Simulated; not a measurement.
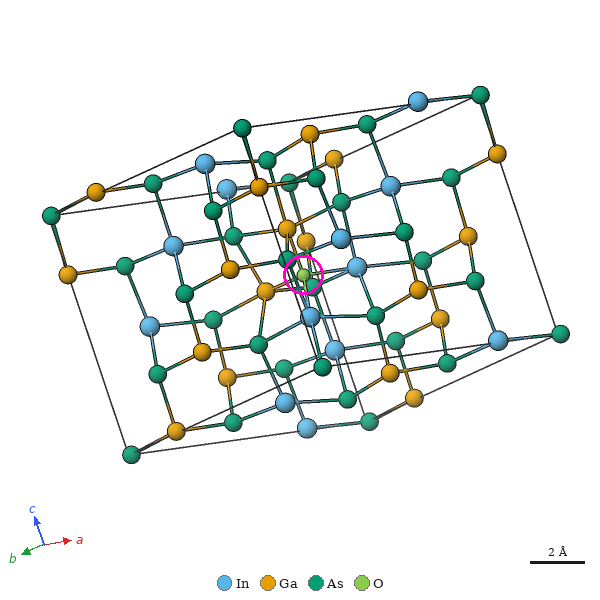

Ball-and-stick drawing of the structure, looking from a general direction. The supercell is drawn as a box. The host is InGaAs2, in a cell of 32 sites, and the cell is neutral. A ring marks the defect's site.

**How does this supercell depart from the perfect host?**

An interstitial oxygen atom. It is bonded to two In and two Ga in a distorted tetrahedral arrangement (about 2.3 Å to In, 2.0 Å to Ga).

The atoms were relaxed in the host's cell with DFT PBE, scalar-relativistic, plane waves, PAW.

The PBE relaxation behind this (33 atoms in its input) took 8.9 min on 4 threads of Intel Xeon Platinum 8488C (Sapphire Rapids), with a peak memory of 4.9 GiB. The machine was shared with other jobs. The program was a development build.
